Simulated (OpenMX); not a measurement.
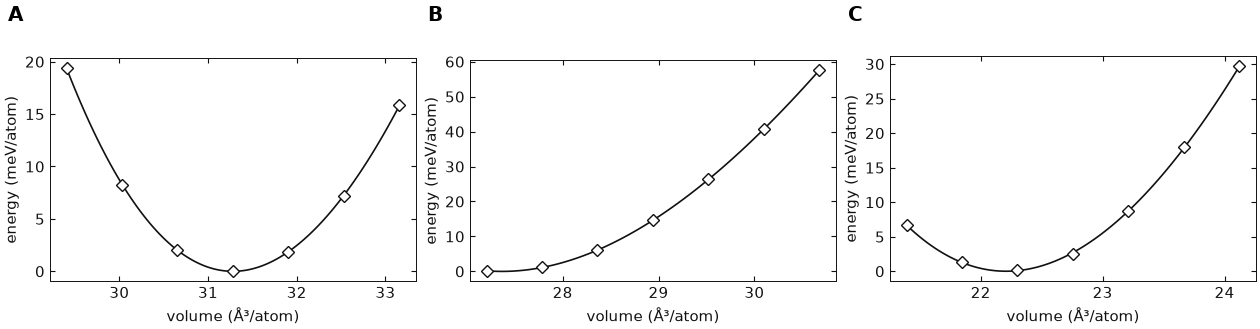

Each panel shows the energy against volume for one of these solids: CdSe, F-43m (No. 216); SnTe, Fm-3m (No. 225); ZnSe, F-43m (No. 216).

Computed with OpenMX 3.8.5: DFT in numerical atomic orbitals with pseudopotentials, no spin polarisation; energies at scaled volumes of the given cell, shape and fractions fixed, counted from the fit's minimum, third-order Birch-Murnaghan fit. Level: LDA.

Which panel belongs to which solid?

Answer. A is SnTe (energy from 0.06 meV/atom to 19.39 meV/atom, V0 31.28 Å³/atom, B0 49.7 GPa); B is CdSe (energy from 0.16 meV/atom to 57.61 meV/atom, V0 27.37 Å³/atom, B0 57.8 GPa); C is ZnSe (energy from 0.13 meV/atom to 29.65 meV/atom, V0 22.21 Å³/atom, B0 66.7 GPa).

For SnTe, limits of the calculation: few d functions beyond semicore.

Timing: 21 of the runs behind this (LDA single point; inputs of 2 atoms) took 56 s to 4.1 min of wall time each (median 63 s), on one thread of Arm Neoverse V1 or Intel Xeon at 2.5 GHz (Skylake/Cascade Lake). The hosts were shared with other jobs.
